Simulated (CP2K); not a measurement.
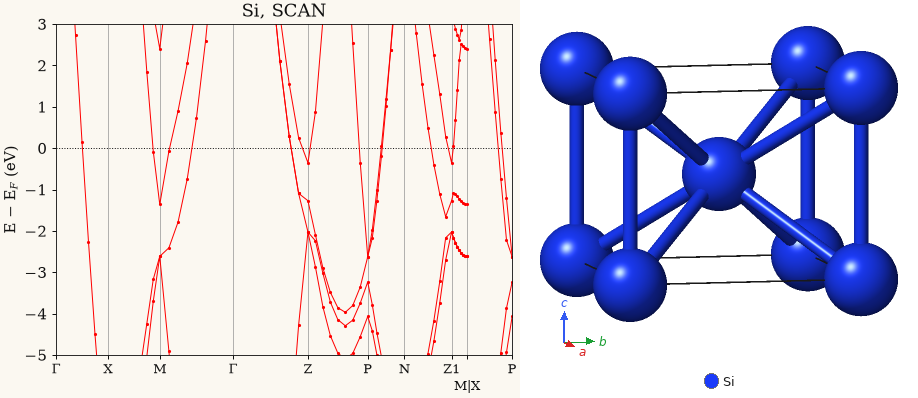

Band structure, beside the structure. Energies are counted from the Fermi level.

Input of the run:

```
&GLOBAL
  PROJECT si_bands
  RUN_TYPE ENERGY_FORCE
  PRINT_LEVEL LOW
&END GLOBAL
&FORCE_EVAL
  METHOD QS
  STRESS_TENSOR ANALYTICAL
  &DFT
    BASIS_SET_FILE_NAME BASIS_MOLOPT_UZH
    POTENTIAL_FILE_NAME POTENTIAL_UZH
    &MGRID
      CUTOFF 675
      REL_CUTOFF 60
      NGRIDS 4
    &END MGRID
    &QS
      METHOD GPW
      EPS_DEFAULT 1.0E-9
    &END QS
    &KPOINTS
      SCHEME MONKHORST-PACK 13 13 13
      GAMMA_CENTERED T
      SYMMETRY T
      SYMMETRY_BACKEND SPGLIB
    &END KPOINTS
    &SCF
      SCF_GUESS ATOMIC
      EPS_SCF 1.0E-6
      MAX_SCF 100
      ADDED_MOS 8
      CHOLESKY OFF
      EPS_EIGVAL 1.0E-7
      &DIAGONALIZATION ON
        ALGORITHM STANDARD
      &END DIAGONALIZATION
      &MIXING ON
        METHOD BROYDEN_MIXING
        ALPHA 0.4
        BETA 1.5
        NBUFFER 8
      &END MIXING
      &SMEAR ON
        METHOD FERMI_DIRAC
        ELECTRONIC_TEMPERATURE 1160.45
      &END SMEAR
    &END SCF
    &XC
      &XC_FUNCTIONAL
        &MGGA_X_SCAN
        &END MGGA_X_SCAN
        &MGGA_C_SCAN
        &END MGGA_C_SCAN
      &END XC_FUNCTIONAL
    &END XC
    &PRINT
      &KPOINTS ON
      &END KPOINTS
      &MULLIKEN ON
      &END MULLIKEN
      &MO ON
        ENERGIES T
        OCCUPATION_NUMBERS T
        &EACH
          QS_SCF 0
        &END EACH
        ADD_LAST NUMERIC
      &END MO
      &BAND_STRUCTURE
        FILE_NAME bands.bs
        ADDED_MOS 2
        &KPOINT_SET
          UNITS B_VECTOR
          NPOINTS 8
          SPECIAL_POINT GAMMA 0.00000000 0.00000000 0.00000000
          SPECIAL_POINT X 0.00000000 0.00000000 0.50000000
          SPECIAL_POINT M -0.50000000 0.50000000 0.50000000
          SPECIAL_POINT GAMMA 0.00000000 0.00000000 0.00000000
          SPECIAL_POINT Z 0.41465511 0.41465511 -0.41465511
          SPECIAL_POINT P 0.25000000 0.25000000 0.25000000
          SPECIAL_POINT N 0.00000000 0.50000000 0.00000000
          SPECIAL_POINT Z1 -0.41465511 0.58534489 0.41465511
          SPECIAL_POINT M -0.50000000 0.50000000 0.50000000
        &END KPOINT_SET
        &KPOINT_SET
          UNITS B_VECTOR
          NPOINTS 8
          SPECIAL_POINT X 0.00000000 0.00000000 0.50000000
          SPECIAL_POINT P 0.25000000 0.25000000 0.25000000
        &END KPOINT_SET
      &END BAND_STRUCTURE
    &END PRINT
  &END DFT
  &SUBSYS
    &CELL
      A 2.6527297811 0.0000000000 0.0000000000
      B -1.3384075119 2.2903363560 0.0000000000
      C -0.6571611346 -1.1451681780 2.3008051588
      PERIODIC XYZ
    &END CELL
    &COORD
      Si  0.0000000000 0.0000000000 0.0000000000
    &END COORD
    &KIND Si
      BASIS_SET TZVP-MOLOPT-SCAN-GTH-q4
      POTENTIAL GTH-SCAN-q4
    &END KIND
    &PRINT
      &ATOMIC_COORDINATES ON
      &END ATOMIC_COORDINATES
      &CELL ON
      &END CELL
      &SYMMETRY ON
      &END SYMMETRY
    &END PRINT
  &END SUBSYS
  &PRINT
    &FORCES ON
    &END FORCES
    &STRESS_TENSOR ON
    &END STRESS_TENSOR
  &END PRINT
&END FORCE_EVAL
```

System: Si, space group I4/mmm (No. 139), 1 atom in the primitive cell.

CP2K 2026.2; SCAN, POTENTIAL_UZH Si GTH-SCAN-q4; TZVP-MOLOPT-SCAN-GTH basis, no spin polarisation, no spin-orbit coupling, 13×13×13 k mesh, Fermi-Dirac smearing of 0.1 eV.

### Metal, semiconductor or insulator?

A metal: 3 bands cross the Fermi level along this path.

### On which lines of the path do bands cross the Fermi level?

Bands cross the Fermi level on every line of the path.

The basis of atomic orbitals isn't converged, which shifts gaps and empty levels. This isn't the form of Si at room conditions, which is diamond. Bands are joined in order of energy, so crossings between the computed points show as kinks or gaps. In reduced coordinates of the cell that was run, X is (0, 0, 0.5), M is (−0.5, 0.5, 0.5), Z is (0.415, 0.415, −0.415), P is (0.25, 0.25, 0.25), N is (0, 0.5, 0) and Z1 is (−0.415, 0.585, 0.415).

Run time: the SCAN band structure behind this took 70 s on one thread of Intel Xeon 6975P-C (Granite Rapids). Launch command: `OMP_NUM_THREADS=1 cp2k.psmp -i si_bands.inp -o si_bands.out`. The host was shared with other jobs, which can slow a run.
